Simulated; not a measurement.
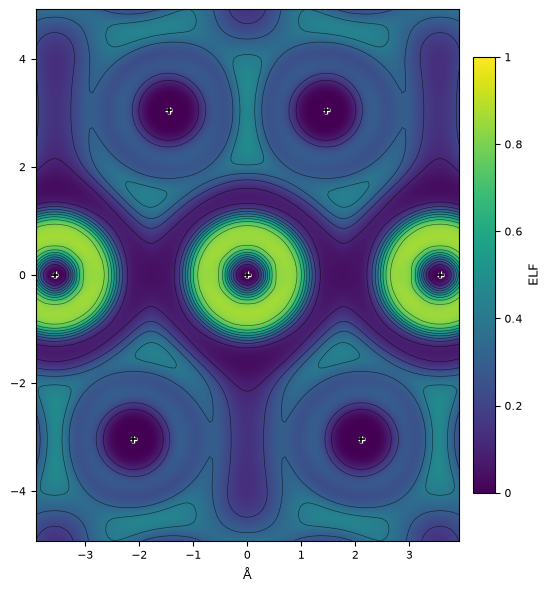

The ELF on a plane through atoms (crosses mark nuclei in the plane).

All numbers below come from an electronic-structure code, DFT PBEsol, scalar-relativistic, plane waves, PAW.

Candidates:
A. SrIn$_{2}$, a = 5.28 Å, b = 5.28 Å, c = 7.13 Å, α = 90.00°, β = 90.00°, γ = 120.00°. Space group P6₃/mmc; a cell that goes back to a database of computed crystals (as listed there, or changed since), not necessarily the ambient phase; not relaxed (largest force 0.4 eV/Å).
B. HfC, a = 3.26 Å, b = 3.26 Å, c = 15.91 Å, α = 90.00°, β = 90.00°, γ = 120.00°. Space group P6₃/mmc; a generated structure, not necessarily the stable one.

> Which system is this?

Candidate A: SrIn$_{2}$ on the (110) plane of the conventional cell, which holds Sr and In. In–In (2.91 Å): the ELF is about 0.45 at the midpoint. Sr–In (3.38 Å): the ELF is about 0.15 at the midpoint; no shared electron pair shows on this line.

Wall times: PBEsol single point (6 atoms), 44 s on one thread of Arm Neoverse V2; PBEsol cell relaxation (12 atoms), 6 min on one thread of Arm Neoverse V1. This isn't a like-for-like benchmark. The hosts were shared, and the program was a development build.
